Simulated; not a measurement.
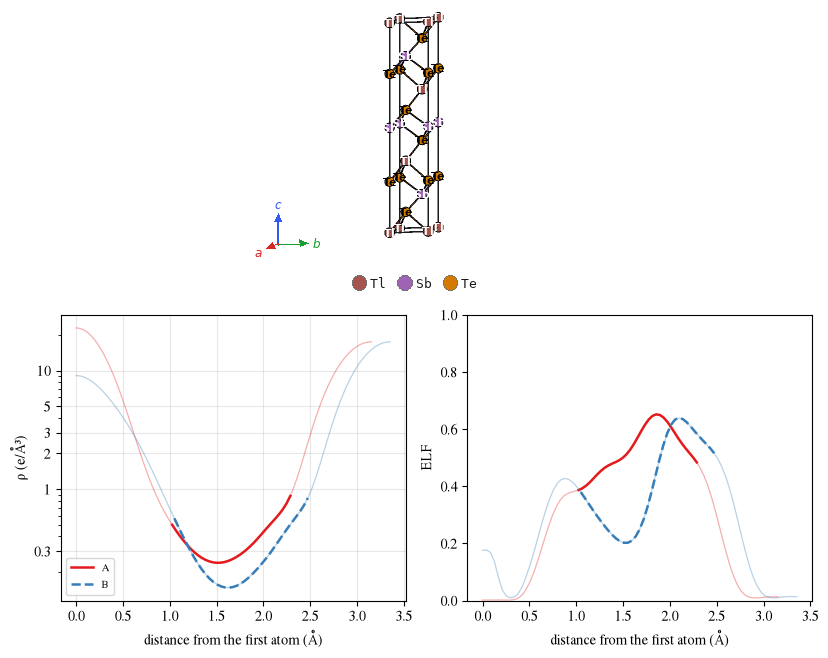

TlSbTe₂. Valence charge density (pseudo) and electron localisation function along straight lines between neighbouring atoms. Thin, pale parts lie inside the atomic spheres. The structure is drawn too.

Space group R-3m; not relaxed (largest force 0.4 eV/Å); computed pressure about −3 GPa in this cell.

The calculation used an electronic-structure code, DFT, PBEsol, PAW with the program's default frozen-core files, scalar-relativistic.

The density is the valence pseudo-density of a PAW calculation; it isn't the true density close to the nuclei.

> Which curve belongs to which contact (Sb–Te and Tl–Te)? The first atom named is at distance zero.

Curve A: Sb–Te (3.15 Å): ρ at the midpoint is about 0.24 e/Å³; the ELF peaks at about 0.65 in the valence shell of Te, 1.3 Å from its nucleus, and is about 0.55 at the midpoint. Curve B: Tl–Te (3.35 Å): ρ is about 0.15 e/Å³ halfway; the ELF peaks at about 0.65 in the valence shell of Te, 1.3 Å from its nucleus, and drops to about 0.20 between the two atoms.

Cost: the run behind this (4 atoms in its input) took 24 s of wall time on one thread of AMD EPYC 7R43 (Zen 3), with a peak memory of 0.72 GiB. The command was `dft run input.yaml --threads 1 --pin off --max-ram 4096MiB --backend cpu --events-out ev --progress --plain --runs-dir out`. The host was shared, and the program was a development build.
